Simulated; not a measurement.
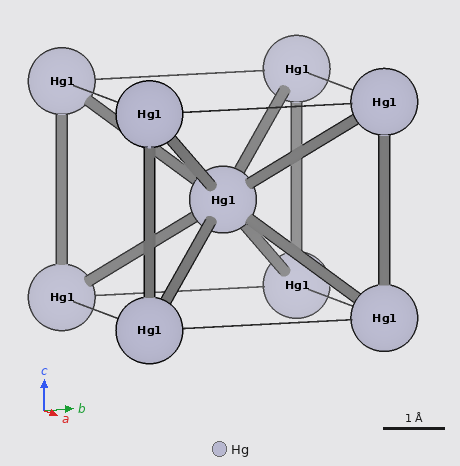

This is a symmetric starting cell of Hg. Style: ball-and-stick. Shown: the conventional cell (2 times the calculation's cell), slightly off an axis. Lengths and directions refer to the drawn axes.

Computed with an electronic-structure code, DFT LDA, scalar-relativistic, plane waves, PAW. Settings: plane-wave cutoff 420 eV; k-point mesh 16 × 16 × 16; occupations gaussian; smearing width 0.1 eV; no spin polarisation.

Change: All lengths are scaled by +4.3 % (volume +13.6 %), the atoms keeping their fractional coordinates. No relaxation follows. The starting cell wasn't computed here and needn't be at equilibrium, so the pressure needn't be due to the change alone.

The input:
```yaml
crystal:
  lattice:
    - [-2.1594369752, 2.1594369752, 1.8804039069]
    - [2.1594369752, -2.1594369752, 1.8804039069]
    - [2.1594369752, 2.1594369752, -1.8804039069]
  atoms:
    - { symbol: Hg, position: [0.0, 0.0, 0.0] }
basis:
  ecutwfc: 420
kpoints:
  mp_grid: { grid: [16, 16, 16] }
hamiltonian:
  xc: lda
scf:
  occupations: { method: gaussian, width: 0.1 }
output:
  forces: true
  stress: true
  eigenvalues: true
```

Command:
```bash
dft run input.yaml --threads 1 --pin off --max-ram 1331MiB --backend cpu --events-out ev --progress --plain --runs-dir out
```

Predict the response.

Answer. The pressure is −4.1 GPa (not all of it need come from the change, since the unchanged cell can be under pressure at this level too). All forces vanish by symmetry. Some distances before and after: Hg–Hg 3.605 → 3.761 Å, Hg–Hg 3.437 → 3.586 Å. The space group stays I4/mmm (No. 139).

Drawn alike, the variant:

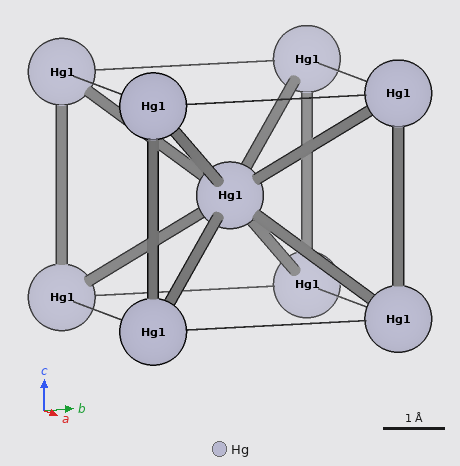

The LDA single point behind this needed 2.8 s of wall time on one thread (processor not recorded). The program was a development build.
